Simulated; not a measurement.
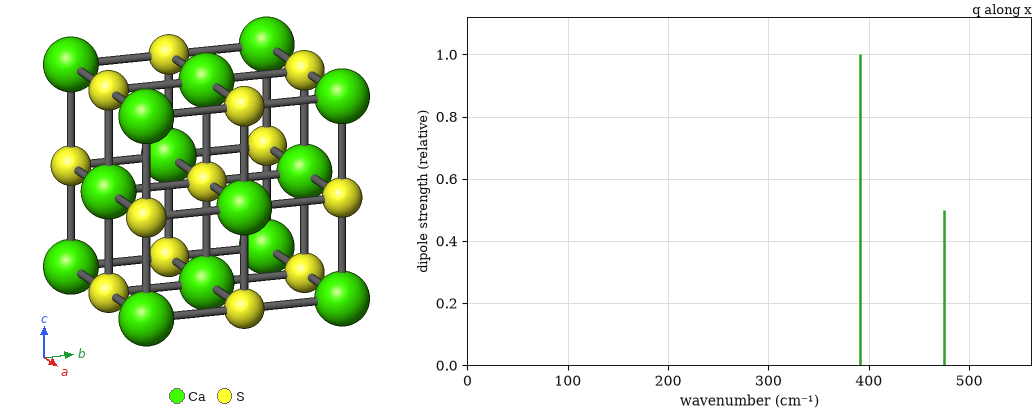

The figure shows the polar optical modes, transverse and longitudinal, approaching the zone centre along x for CaS, space group Fm-3m (No. 225). The spectrum is scaled to its strongest line. The conventional cell is drawn beside the plot.

The given structure:
```
CELL_PARAMETERS angstrom
0.00000 2.54443 2.54443
2.54443 0.00000 2.54443
2.54443 2.54443 0.00000
ATOMIC_POSITIONS crystal
Ca 0.00000 0.00000 0.00000
S 0.50000 0.50000 0.50000
```

Computed with an electronic-structure code: optical phonons of an insulator on the approach to the zone centre along x, y and z with the field of polar modes, imaginary frequencies are negative; plane waves with PAW datasets. Level: PBE, no spin polarisation.

- wave cutoff: 420 eV
- k mesh: 10×10×10
- occupations: fixed
- pressure: 40 GPa

Question: Which of the stronger lines are transverse and which longitudinal?

Answer: The transverse (TO, twofold) lines lie at 391.3 and the longitudinal (LO) ones at 474.9 cm⁻¹, the same along x, y and z by the cubic symmetry.

Cost: the PBE phonon run behind this took 19 s on one thread of Intel Xeon 6975P-C (Granite Rapids), with a peak memory of 0.51 GiB. The command was `dft run input.yaml --threads 1 --pin off --max-ram 1228MiB --backend cpu --events-out ev --progress --plain --runs-dir out`. The host was shared with other jobs. The program was a development build.
